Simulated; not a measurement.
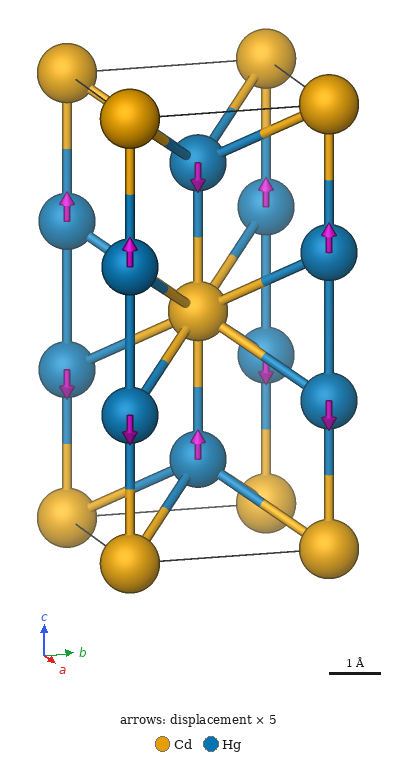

A symmetric starting cell of CdHg2. The purple arrows show how the atoms are displaced (without the part that the change of the cell carries along), magnified 5 times. Besides, the cell is strained by +1.4 % along c and −4.6 % across it (volume −7.8 %). Style: ball-and-stick. Shown: the conventional cell (2 times the calculation's cell), slightly off an axis. Lengths and directions refer to the drawn axes.

Theory: DFT PBE, scalar-relativistic, plane waves, PAW. (plane-wave cutoff 420 eV; k-point mesh 14 × 14 × 14; occupations gaussian; smearing width 0.1 eV; no spin polarisation)

How are the atoms displaced, and what does the calculation give?

Answer. The Hg atoms are displaced by 0.12 Å relative to the cell. No relaxation follows. The starting cell wasn't computed here and needn't be at equilibrium, so pressure and forces aren't due to the change alone. Near-neighbour distances before and after: Hg–Hg 2.996 → 3.285 Å, Hg–Hg 3.266 → 3.045 Å, Cd–Hg 2.994 → 2.911 Å, Cd–Hg 3.267 → 3.219 Å. The space group stays I4/mmm (No. 139). The pressure is 3.3 GPa (not all of it need come from the change, since the unchanged cell can be under pressure at this level too). The principal stresses (compression positive) are 2.5 GPa along c and 3.7 GPa across it. The largest forces, 0.62 eV/Å, act on 2 Hg atoms of the calculation's cell. The forces point straight back along the displacements (cosine −1.00).

The PBE single point behind this (3 atoms in its input) took 12 s on one thread (processor not recorded). Launch command: `dft run input.yaml --threads 1 --pin off --max-ram 1331MiB --backend cpu --events-out ev --progress --plain --runs-dir out`. The program was a development build.
